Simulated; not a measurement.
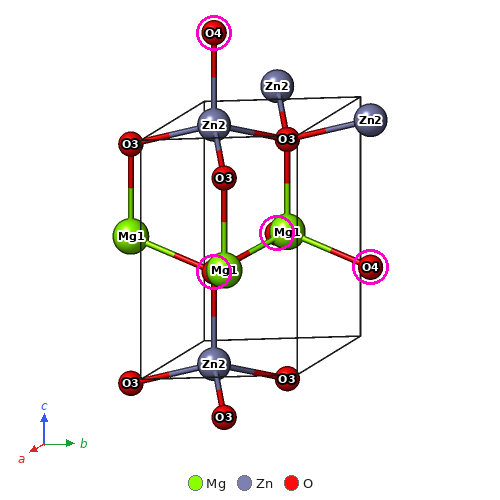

The system is MgZnO₂ (P3m1, No. 156; 4 atoms in the cell); the picture shows the reference structure. The energy is mapped over a free internal coordinate and the cell. First axis: shift of O4 along [0 0 1] of the conventional cell, Cartesian (0 0 1), its symmetry partners moved as symmetry demands (measured in the relaxed cell). Second axis: c/a of the conventional cell at fixed volume. Nothing is relaxed (all other coordinates fixed). The scan uses a 7 × 7 grid. Points are written as (first, second). Energies: meV/atom, counted from the lowest grid point. These are results of an electronic-structure code, DFT PBE, scalar-relativistic, plane waves, PAW, not measurements. Settings: cutoff 520 eV, k-mesh 9×9×6 in the order of the run's cell vectors, gaussian smearing 0.05 eV, no spin polarisation.

Its coordinates:

```
CELL_PARAMETERS angstrom
3.29825 0.00000 0.00000
-1.64913 2.85637 0.00000
0.00000 0.00000 5.20296
ATOMIC_POSITIONS crystal
Mg 0.33333 0.66667 0.49685
Zn 0.66667 0.33333 0.00375
O 0.33333 0.66667 0.88240
O 0.66667 0.33333 0.38900
```

Range: shift of O4 along [0 0 1] of the conventional cell, Cartesian (0 0 1), its symmetry partners moved as symmetry demands (measured in the relaxed cell) from −0.238 to 0.238 Å; c/a of the conventional cell at fixed volume from 1.372 to 1.783.

> Predict the map.

The lowest grid point is at (0.000 Å, 1.577). It is the only kind of minimum in the scanned range. The highest grid point, (−0.238 Å, 1.372), lies 388 meV/atom above the lowest. Round the minimum the valley is somewhat tilted: raising the first coordinate shifts the best value of the second coordinate downwards (coupling k₁₂/√(k₁₁k₂₂) about 0.4). The gap on the k-mesh is 1.7 eV at the lowest point and runs from 1.2 to 1.9 eV over the map.

| second ↓, first → | −0.238 | −0.159 | −0.079 | 0.000 | 0.079 | 0.159 | 0.238 |
| --- | --- | --- | --- | --- | --- | --- | --- |
| 1.783 | 111 | 77 | 65 | 70 | 89 | 118 | 155 |
| 1.714 | 90 | 48 | 31 | 33 | 50 | 77 | 112 |
| 1.646 | 88 | 35 | 11 | 9 | 22 | 46 | 79 |
| 1.577 | 110 | 43 | 10 | 0 | 8 | 29 | 59 |
| 1.509 | 162 | 77 | 30 | 10 | 11 | 27 | 53 |
| 1.441 | 252 | 142 | 76 | 44 | 35 | 43 | 65 |
| 1.372 | 388 | 246 | 157 | 106 | 85 | 83 | 97 |

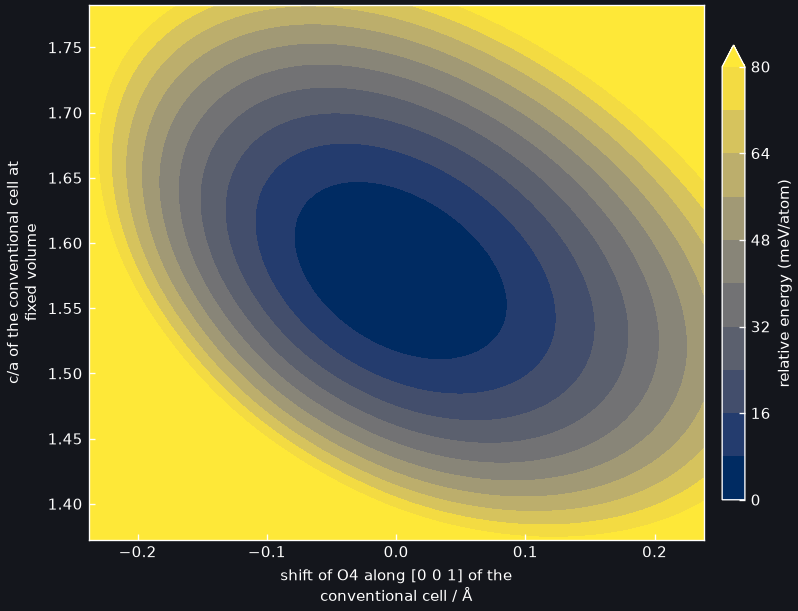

The picture shows filled contours, one colour for all values above the top of the scale. Between grid points the surface is interpolated.

Each point was launched as `dft run input.yaml --threads 1 --pin off --max-ram 2048MiB --backend cpu --events-out ev --progress --plain --runs-dir out`. Time for the 49 points that were run: 11 min on 1 thread of AMD EPYC 7R43 64-Core Processor (Zen 3), on a shared host.
